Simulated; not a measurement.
**TaN: 5 runs along one coordinate**

System: TaN (P31m, 6 atoms in the cell).
Method: DFT PBEsol, scalar-relativistic, plane waves, PAW, no spin polarisation.

The 5 runs differ only in the geometry, by a shift of atoms along one path in a fixed cell. The shift s is measured from run 3: Ta3 moves along the Cartesian direction (0.00, 0.00, −1.00), and Ta1, Ta2, N4, N5 and N6 with it in fixed proportion. The structure derives from an entry of the Crystallography Open Database.

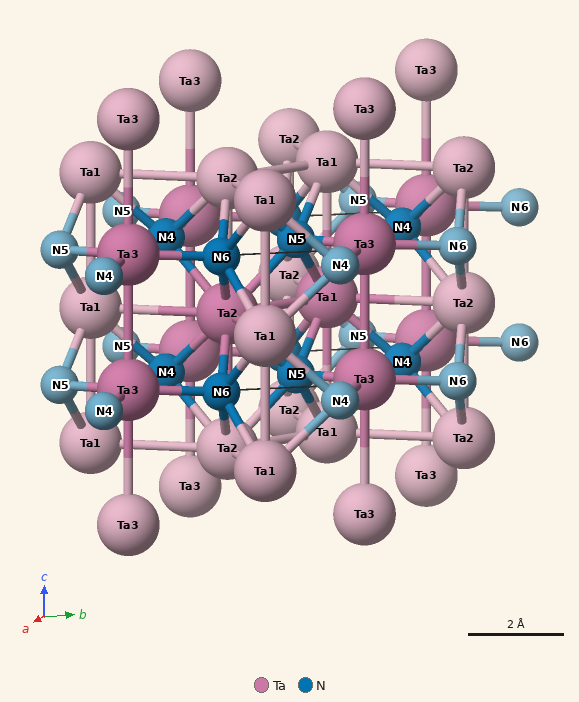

Figure 1. The structure of run 3 (ball-and-stick view of the cell of the calculation, seen slightly off an axis; neighbours outside the cell are drawn fainter; atoms are numbered from 1 in the order of the input).

## Input of run 3
```yaml
crystal:
  lattice:
    - [5.1789208695, 0.0, 0.0]
    - [-2.5894604347, 4.4850770372, 0.0]
    - [0.0, 0.0, 2.895997273]
  atoms:
    - { symbol: Ta, position: [0.3333333333, 0.6666666667, 0.4814904514] }
    - { symbol: Ta, position: [0.6666666667, 0.3333333333, 0.4814904514] }
    - { symbol: Ta, position: [0.0, 0.0, 0.0388467217] }
    - { symbol: "N", position: [0.3933709412, 0.0, -0.0078699879] }
    - { symbol: "N", position: [0.6066290588, 0.6066290588, -0.0078699879] }
    - { symbol: "N", position: [0.0, 0.3933709412, -0.0078699879] }
basis:
  ecutwfc: 420
kpoints:
  mp_grid: { grid: [12, 12, 16] }
hamiltonian:
  xc: pbesol
scf:
  occupations: { method: gaussian, width: 0.15 }
output:
  forces: true
  stress: true
  eigenvalues: true
```

Command:
```bash
dft run input.yaml --threads 2 --pin off --max-ram 5120MiB --backend cpu --events-out ev --progress --plain --runs-dir out
```

Lattice vectors (Å) and fractional positions of run 3:
```
   5.178921    0.000000    0.000000
  -2.589460    4.485077    0.000000
   0.000000    0.000000    2.895997
Ta  0.333333  0.666667  0.481490
Ta  0.666667  0.333333  0.481490
Ta  0.000000  0.000000  0.038847
N   0.393371  0.000000 -0.007870
N   0.606629  0.606629 -0.007870
N  -0.000000  0.393371 -0.007870
```

Run 4 differs from it as follows:
```diff
-    - { symbol: Ta, position: [0.3333333333, 0.6666666667, 0.4814904514] }
-    - { symbol: Ta, position: [0.6666666667, 0.3333333333, 0.4814904514] }
-    - { symbol: Ta, position: [0.0, 0.0, 0.0388467217] }
-    - { symbol: "N", position: [0.3933709412, 0.0, -0.0078699879] }
-    - { symbol: "N", position: [0.6066290588, 0.6066290588, -0.0078699879] }
-    - { symbol: "N", position: [0.0, 0.3933709412, -0.0078699879] }
+    - { symbol: Ta, position: [0.3333333333, 0.6666666667, 0.4876603009] }
+    - { symbol: Ta, position: [0.6666666667, 0.3333333333, 0.4876603009] }
+    - { symbol: Ta, position: [0.0, 0.0, 0.0258978144] }
+    - { symbol: "N", position: [0.3933709412, 0.0, -0.0052466586] }
+    - { symbol: "N", position: [0.6066290588, 0.6066290588, -0.0052466586] }
+    - { symbol: "N", position: [0.0, 0.3933709412, -0.0052466586] }
```

## Results, with one run withheld

```csv
run,shift s of Ta3 (Å),"free energy per atom, from the lowest run given (meV)",pressure (GPa),force along the path (eV/Å)
1,−0.1125,84.22,1.19,4.435
2,−0.0750,58.46,0.84,3.797
3,0.0000,19.81,0.31,2.358
4,0.0375,?,?,?
5,0.0750,0.00,0.04,0.798
```

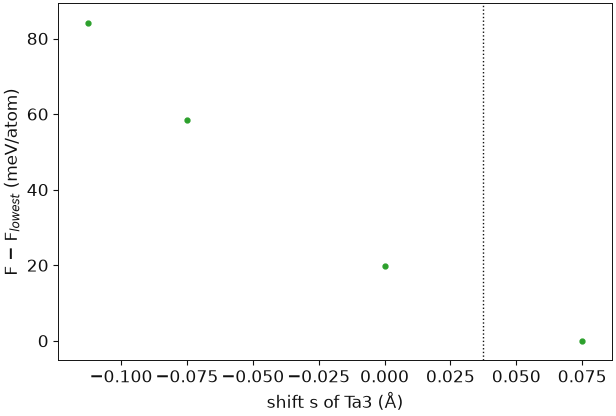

Figure 2. Free energy per atom of the runs given; the dotted line marks run 4.

Fit the runs given and predict run 4.

A quadratic polynomial in the coordinate, fitted to the 4 runs given, misses them by at most 0.19 meV per atom. With x = s + 0.0281, it reads F = 32.148 − 480.43 x + 1631.9 x² (meV per atom). At run 4 it gives 7.65 meV per atom, and the run itself gives 7.46. The slope of the fit gives a force −dF/ds of 1.598 eV/Å along the path (summed over the atoms that move), and the printed forces give 1.588 eV/Å. The fit has no minimum inside this range.

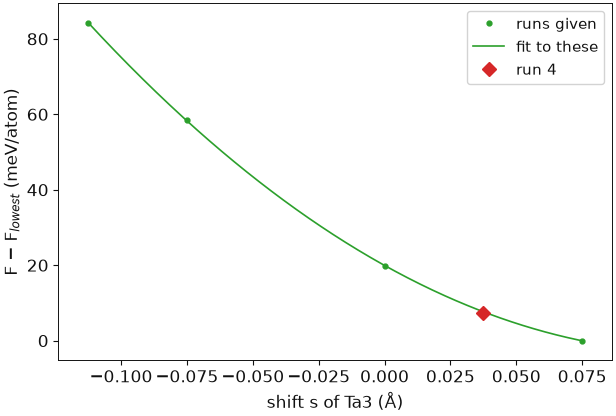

Figure 3. The fit and the withheld run.

## Output, shortened to warnings, some set-up lines, iterations and results (run 4)
```
Basis set: ecut = 420 eV, 1287 PW (Γ), exchange–correlation on 72×72×40 points (8 copies of the dense FFT grid, shifted against one another)
Symmetry: 6 space group operations
k-points: 255 of 2304 (time reversal used)
Initial density: superposition of atomic densities (neutral atoms: chi_scale 0, normalization atom), corrected by the library's trained network
[...]
SCF iter   1: F=—  HF=-30562.953019 eV  |F-HF|=—  |Δ(HF+E_count)|=         —  Δρ=1.21e-2  dr2=8.68e-2  ethr=1.77e-3  ⟨swp⟩=5.2  Hψ=34141  notcnv=0
SCF iter   2: F=—  HF=-30562.936876 eV  |F-HF|=—  |Δ(HF+E_count)|=   1.61e-2  Δρ=4.95e-3  dr2=1.27e-2  ethr=1.61e-4  ⟨swp⟩=2.3  Hψ=13075  notcnv=0  defer=1
SCF iter   3: F=—  HF=-30562.935035 eV  |F-HF|=—  |Δ(HF+E_count)|=   1.84e-3  Δρ=2.19e-3  dr2=2.90e-3  ethr=2.35e-5  ⟨swp⟩=1.3  Hψ=8964  notcnv=0  defer=1
SCF iter   4: F=—  HF=-30562.934383 eV  |F-HF|=—  |Δ(HF+E_count)|=   6.52e-4  Δρ=3.79e-4  dr2=6.51e-5  ethr=5.37e-6  ⟨swp⟩=2.0  Hψ=11435  notcnv=0  defer=1
SCF iter   5: F=—  HF=-30562.934384 eV  |F-HF|=—  |Δ(HF+E_count)|=   3.93e-7  Δρ=6.37e-5  dr2=2.32e-6  ethr=1.21e-7  ⟨swp⟩=2.2  Hψ=12297  notcnv=0  defer=1
SCF iter   6: F=—  HF=-30562.934383 eV  |F-HF|=—  |Δ(HF+E_count)|=   2.18e-7  Δρ=1.62e-5  dr2=1.97e-7  ethr=4.29e-9  ⟨swp⟩=2.6  Hψ=13498  notcnv=0  defer=1
SCF iter   7: F=-30562.934383 eV  HF=-30562.934383 eV  |F-HF|=2.16e-9  |Δ(HF+E_count)|=   2.22e-8  Δρ=3.14e-6  dr2=5.49e-9  ethr=1.85e-10  ⟨swp⟩=9.1  Hψ=33604  notcnv=0
SCF 1 converged in 7 iterations: F = -30562.934383 eV  dr2 = 5.49e-9
SCF converged after 7 iterations
Free energy (F): -30562.934383 eV
Harris-Foulkes:  -30562.934383 eV  (|F-HF|=2.16e-9)
Internal energy: -30562.929156 eV  (E = F + TS)
E sigma→0 (E₀):  -30562.931770 eV
Entropy (-TS):   -0.005228 eV (-0.871 meV/atom)
Fermi energy:    19.877960 eV
--- Per-component energies (eV) ---
  E_band       = -212.300653
  E_kinetic    = 1498.861394
  E_local      = -2013.200877  (includes V_loc(G=0)·N_el)
  E_nonlocal   = 189.050331
  E_hartree    = 681.544188
  E_xc         = -833.351552
  E_vxc        = -844.528573  (∫ρ·V_xc dr)
  E_paw        = -25186.734148  (= ΣΔE_a)
  E_vpaw       = -405.572573  (= ΣTr[D̂ρ^β])
  E_aug_tail   = 0.000819  (compensation charges beyond the density's cutoff)
  E_ewald      = -4899.824545
  E_core_change = 0.725236  (= ΣΔE_core)
  E_smearing   = -0.005228  (= −TS)
  E_closure    = -0.000000  (closes the sum)
  Σ components = -30562.934383   (vs F -30562.934383, Δ=0.00e0)
--- Forces (eV/Å), atoms counted from 1 ---
  atom   1  Ta    -0.00000000    -0.00000000     0.51889648
  atom   2  Ta     0.00000000     0.00000000     0.51889648
  atom   3  Ta    -0.00000000    -0.00000000    -1.08403202
  atom   4  N     -0.01323563     0.00000000     0.01541171
  atom   5  N      0.00661781     0.01146239     0.01541171
  atom   6  N      0.00661781    -0.01146239     0.01541171
  max |Σ_I F_I| component: 3.94e-6 eV/Å
--- Stress (GPa, compression-positive) ---
        0.226117       0.000000       0.000000
        0.000000       0.226117       0.000000
        0.000000       0.000000      -0.034544
  P = ⅓ Tr σ = 0.1392 GPa (1.392 kbar)
```

Notes: Spin–orbit coupling is left out, which matters for Ta.

Run times: 5 timed runs behind this (PBEsol single point; inputs of 6 atoms) took 23 to 29 s of wall time each (median 28 s), on 2 threads of Intel Xeon Platinum 8259CL (Skylake/Cascade Lake). The hosts were shared, and the program was a development build.
